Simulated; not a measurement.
Geometry relaxation, with input and output: AlCu3 (part 1 of 2)

- system: AlCu3 (4 atoms in the cell)
- method: DFT r2SCAN, scalar-relativistic, plane waves, PAW, no spin polarisation

The structure derives from a Materials Project entry. It belongs to a series of runs on one base structure; here: relaxed at 8 GPa.

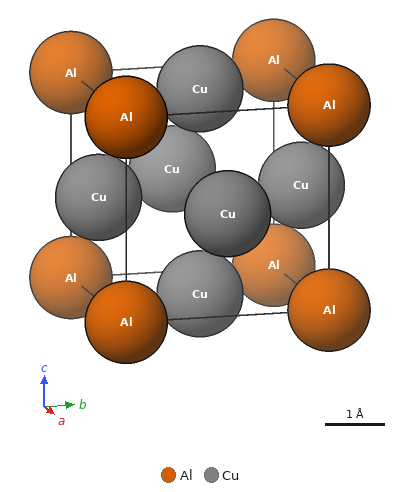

*The structure as given in the input (spheres-only view of the cell of the calculation, seen slightly off an axis). An atom can appear more than once, as a periodic image.*

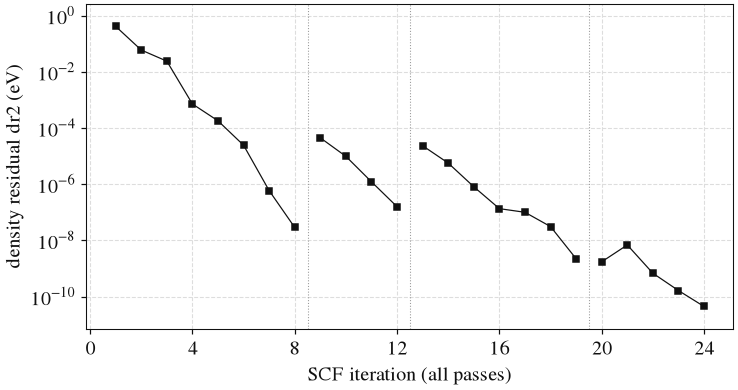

*Convergence of the self-consistent field: density residual dr2 against the SCF iteration. The dotted lines part the SCF passes of the relaxation: geometry steps, rejected trials and re-solves on a re-selected basis.*

The passes take 8, 4, 7 and 5 iterations.

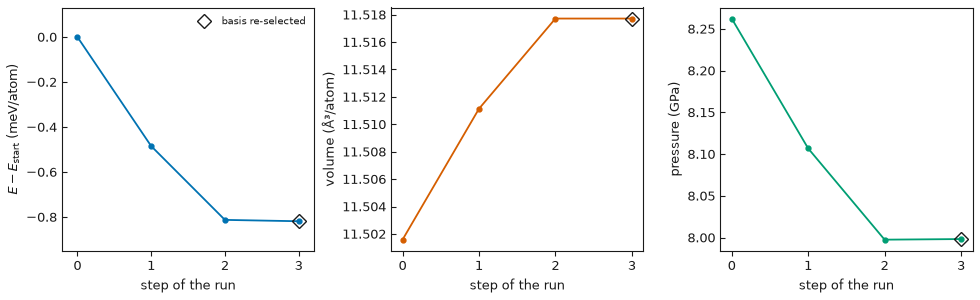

*Progress of the relaxation, step by step (the first geometry is step 0 here and step 1 in the log).*

The atoms keep their places relative to the cell (all moves are under 0.005 Å). Cell: a = b = c 3.583 → 3.585 Å (0.0 %). Volume +0.1 %. The space group stays Pm-3m (No. 221). Over 2 geometry steps the energy falls by 0.8 meV per atom. All forces vanish by symmetry, so only the cell relaxes. Pressure: 8.26 GPa at the start and 8.00 GPa at the end. A last SCF at the same geometry on a re-selected plane-wave basis shifts the energy by next to nothing (0.0 meV per atom).

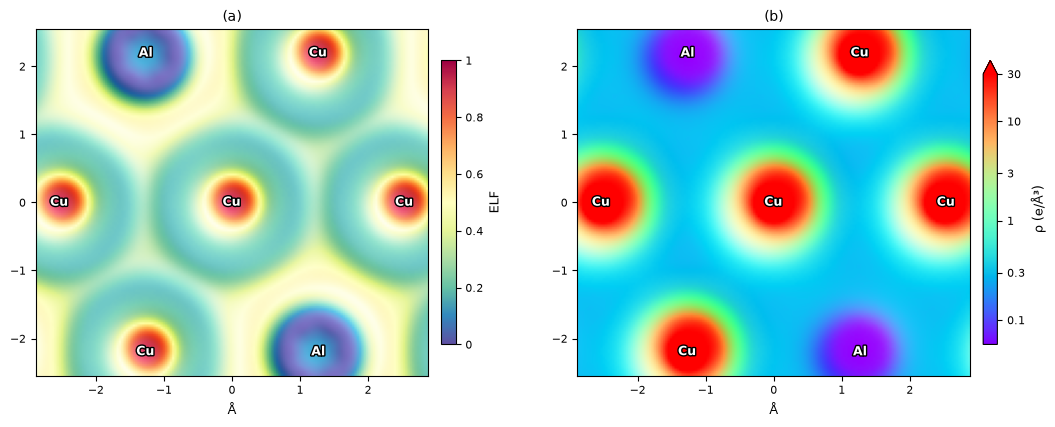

*(a) electron localisation function; (b) valence charge density (pseudo) on the (111) plane of the conventional cell.*

Al–Cu (2.53 Å): ρ at the midpoint is about 0.28 e/Å³; the ELF is about 0.40 at the midpoint, as expected for metallic bonding. Cu–Cu (2.53 Å): the density is about 0.29 e/Å³ at the midpoint; the ELF is about 0.25 at the midpoint (no localised pair between them). Away from the nuclei the density in this plane falls to 0.23 e/Å³ at its lowest. The strong features right at Cu lie inside the PAW spheres (semicore, d or f shells) and say nothing about bonding. Core electrons are frozen (PAW), so the fields are smoothed inside the atomic spheres.

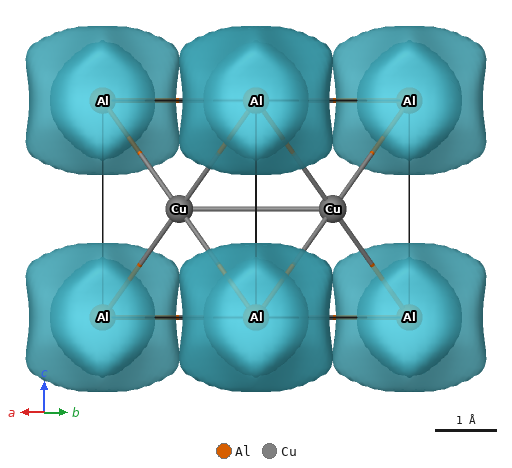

*Isosurface of the ELF at 0.45 (cyan), seen along [110]. Only the valence region is drawn (cores and ρ < 0.01 e/Å³ removed). Sticks mark near contacts. The outline is the cell set on symmetry axes.*

Profiles from the grid: Al–Cu (2.53 Å): the ELF is about 0.40 at the midpoint, as expected for metallic bonding. Cu–Cu (2.53 Å): the ELF is about 0.25 at the midpoint (no shared electron pair).

The input that produced these results follows, with the program's output.

The input
```yaml
crystal:
  lattice:
    - [3.5832117183, 0.0, 0.0]
    - [0.0, 3.5832117183, 0.0]
    - [0.0, 0.0, 3.5832117183]
  atoms:
    - { symbol: Al, position: [0.0, 0.0, 0.0] }
    - { symbol: Cu, position: [0.5, 0.5, 0.0] }
    - { symbol: Cu, position: [0.5, 0.0, 0.5] }
    - { symbol: Cu, position: [0.0, 0.5, 0.5] }
basis:
  ecutwfc: 500
kpoints:
  mp_grid: { grid: [12, 12, 12] }
hamiltonian:
  xc: r2scan
scf:
  occupations: { method: gaussian, width: 0.1 }
output:
  forces: true
  stress: true
  eigenvalues: true
  write_density: true
  write_potential: true
  elf: true
  volumetric_format: npy
relax:
  adjacent_minimum: "off"
  f_tol: 0.008
  max_steps: 50
  cell: { stress_tol: 0.08, p_target: 8.0 }
```

Run as:
```bash
dft run input.yaml --threads 1 --pin off --max-ram 2560MiB --backend cpu --events-out ev --progress --plain --runs-dir out
```

Output
```
Engine: dft, aarch64-unknown-linux-gnu
Pseudopotentials: kind: paw
Pseudopotential: Al, paw, valence charge 3, recommended cutoff 500 eV (meta_gga), Al.paw
Pseudopotential: Cu, paw, valence charge 19, recommended cutoff 500 eV (meta_gga), Cu.paw
Functional definition: r2SCAN
  parameter k0 = 0.174
  parameter k1 = 0.065
  parameter a1 = 4.9479
  exchange = r2scan_x(k0 = k0, k1 = k1, a1 = a1)
  correlation = r2scan_c
Crystal: 4 atoms, lattice volume = 46.006 Å³
Basis set: ecut = 500 eV, 1189 PW (Γ), exchange–correlation on 108×108×108 points (64 copies of the dense FFT grid, shifted against one another)
Bands: 36, of which v1, the nominal top of the filled ones, is band 30 counted from 1 (29 counted from 0)
Symmetry: 48 space group operations
Space group: Pm-3m (ITA 221), of the structure as read, at distance tolerance 3.6e-5 Å
k-points: 84 of 1728
Non-local potential: Al, projectors of the file, l = 0: 2, l = 1: 2, l = 2: 1
Non-local potential: Cu, projectors of the file, l = 0: 3, l = 1: 2, l = 2: 3, l = 3: 1
PAW form: soft (Blöchl's): semilocal exchange-correlation on the pseudo side does not see the compensation charge
PAW frozen core: Al, regenerated for the run's functional (the file was generated under x = pbe(κ = 0.804, μ = 0.2195149727645171), c = pbe(β = 0.06672455060314922))
PAW frozen core: Cu, regenerated for the run's functional (the file was generated under x = pbe(κ = 0.804, μ = 0.2195149727645171), c = pbe(β = 0.06672455060314922))
PAW one-centre angular grid: Al, 302 points (default); XC on 160 Gauss nodes
PAW one-centre angular grid: Cu, 590 points (default); XC on 160 Gauss nodes
Initial density: superposition of atomic densities (neutral atoms: chi_scale 0, normalization atom), corrected by the library's trained network
Initial wavefunctions: pseudopotential atomic-orbital guess
Functional: x = r2scan, c = r2scan; τ floored in thin density (d = 2e-4 eV/Å³)
SCF iter   1: F=—  HF=-20434.890054 eV  |F-HF|=—  |Δ(HF+E_count)|=         —  Δρ=3.87e-2  dr2=4.12e-1  dr2_τ=8.98e-3  ethr=1.77e-3  ⟨swp⟩=5.2  Hψ=10717  notcnv=0  defer=31
preconditioner: auto → Resta (q_TF=auto, 2.852 Å⁻¹)  ε∞=11.9  [insulator: Δε(μ)=0.135 eV  Ē_g=9.945 eV  σ=0.100 eV  W_gap=0.54  n_scr=18 (ndim 8)  ℏωp=32.8 eV  f_vac=0.001  D(μ)=0.76/eV (n_scr^D=0)  ε∞_Penn≈11.9]
SCF iter   2: F=—  HF=-20434.872897 eV  |F-HF|=—  |Δ(HF+E_count)|=   1.72e-2  Δρ=1.71e-2  dr2=5.92e-2  dr2_τ=3.64e-3  ethr=6.87e-4  ⟨swp⟩=2.0  Hψ=5467  notcnv=0  defer=115
preconditioner: auto → Kerker (q_TF=auto, 2.852 Å⁻¹)  [metal: Δε(μ)=0.041 eV  Ē_g=9.670 eV  σ=0.100 eV  W_gap=0.22  n_scr=18 (ndim 8)  ℏωp=32.8 eV  f_vac=0.001  D(μ)=1.19/eV (n_scr^D=6)]
SCF iter   3: F=—  HF=-20434.836620 eV  |F-HF|=—  |Δ(HF+E_count)|=   3.63e-2  Δρ=8.06e-3  dr2=2.38e-2  dr2_τ=1.12e-4  ethr=9.86e-5  ⟨swp⟩=2.1  Hψ=5253  notcnv=0  defer=115
SCF iter   4: F=—  HF=-20434.830545 eV  |F-HF|=—  |Δ(HF+E_count)|=   6.07e-3  Δρ=1.14e-3  dr2=7.12e-4  dr2_τ=1.82e-5  ethr=3.97e-5  ⟨swp⟩=1.3  Hψ=3757  notcnv=0  defer=114
SCF iter   5: F=—  HF=-20434.830974 eV  |F-HF|=—  |Δ(HF+E_count)|=   4.29e-4  Δρ=5.25e-4  dr2=1.79e-4  dr2_τ=2.17e-6  ethr=1.19e-6  ⟨swp⟩=2.0  Hψ=4492  notcnv=0  defer=114
SCF iter   6: F=—  HF=-20434.830944 eV  |F-HF|=—  |Δ(HF+E_count)|=   3.00e-5  Δρ=2.35e-4  dr2=2.42e-5  dr2_τ=1.14e-7  ethr=2.98e-7  ⟨swp⟩=2.0  Hψ=4253  notcnv=0  defer=114
SCF iter   7: F=—  HF=-20434.830943 eV  |F-HF|=—  |Δ(HF+E_count)|=   1.33e-6  Δρ=4.44e-5  dr2=5.87e-7  dr2_τ=6.69e-9  ethr=4.03e-8  ⟨swp⟩=2.0  Hψ=3926  notcnv=0  defer=114
SCF iter   8: F=-20434.830943 eV  HF=-20434.830943 eV  |F-HF|=5.18e-9  |Δ(HF+E_count)|=   1.19e-7  Δρ=7.91e-6  dr2=2.87e-8  dr2_τ=2.21e-10  ethr=1.67e-10  ⟨swp⟩=11.7  Hψ=20932  notcnv=0
SCF 1 converged in 8 iterations: F = -20434.830943 eV  dr2 = 2.87e-8
  greatest PAW one-centre occupation: 1.000 electrons in one spin orbital (limit 2), on the Cu atom at site 2 (counted from 0), in its partial waves of l = 0
relax step   1: F+E_penalty+E_count = -20434.83094312 eV  Δ(F+E_penalty+E_count) = +0.000e0 eV  max|allowed force component| = 3.976e-28 eV/Å  Δτ_max = 0.0000 Å  P = +8.262 GPa  Ω = 46.006 Å³  (8 SCF iters, dr2 threshold 1.00e-7 eV, accepted)
Crystal: 4 atoms, lattice volume = 46.045 Å³
Initial density: handed on by an earlier stage of this run
Initial wavefunctions: those handed on with the density
iter 1 solved again at ethr=8.23e-8 eV; its pass at ethr=3.10e-3 eV (dr2=4.94e-5 eV) is discarded
SCF iter   1: F=—  HF=-20434.832856 eV  |F-HF|=—  |Δ(HF+E_count)|=         —  Δρ=3.84e-4  dr2=4.44e-5  dr2_τ=2.35e-5  ethr=8.23e-8  ⟨swp⟩=1.1  Hψ=10110  notcnv=0
preconditioner: auto → Kerker (q_TF=auto, 2.851 Å⁻¹)  [metal: Δε(μ)=0.071 eV  Ē_g=9.732 eV  σ=0.100 eV  W_gap=0.35  n_scr=18 (ndim 8)  ℏωp=32.8 eV  f_vac=0.003  D(μ)=1.04/eV (n_scr^D=6)]
SCF iter   2: F=—  HF=-20434.832886 eV  |F-HF|=—  |Δ(HF+E_count)|=   3.04e-5  Δρ=2.33e-4  dr2=9.73e-6  dr2_τ=3.84e-7  ethr=7.39e-8  ⟨swp⟩=2.5  Hψ=5090  notcnv=0
SCF iter   3: F=—  HF=-20434.832882 eV  |F-HF|=—  |Δ(HF+E_count)|=   4.42e-6  Δρ=4.60e-5  dr2=1.21e-6  dr2_τ=7.07e-9  ethr=1.62e-8  ⟨swp⟩=2.3  Hψ=4819  notcnv=0
SCF iter   4: F=-20434.832882 eV  HF=-20434.832882 eV  |F-HF|=7.49e-8  |Δ(HF+E_count)|=   8.69e-8  Δρ=2.07e-5  dr2=1.57e-7  dr2_τ=2.36e-9  ethr=2.87e-10  ⟨swp⟩=6.0  Hψ=18832  notcnv=0
SCF 2 converged in 4 iterations: F = -20434.832882 eV  dr2 = 1.57e-7
relax step   2: F+E_penalty+E_count = -20434.83288199 eV  Δ(F+E_penalty+E_count) = -1.939e-3 eV  max|allowed force component| = 3.550e-29 eV/Å  Δτ_max = 0.0000 Å  P = +8.107 GPa  Ω = 46.045 Å³  energy of the carried Pulay correction = -1.469e-5 eV  (4 SCF iters, dr2 threshold 1.72e-7 eV, accepted)
Crystal: 4 atoms, lattice volume = 46.071 Å³
iter 1 solved again at ethr=4.29e-8 eV; its pass at ethr=3.10e-3 eV (dr2=2.57e-5 eV) is discarded
```

Time and hardware: the run behind this (4 atoms in its input) took 81 s of wall time on one thread of Arm Neoverse V1, with a peak memory of 0.5 GiB. The host was shared with other jobs. The program was a development build.
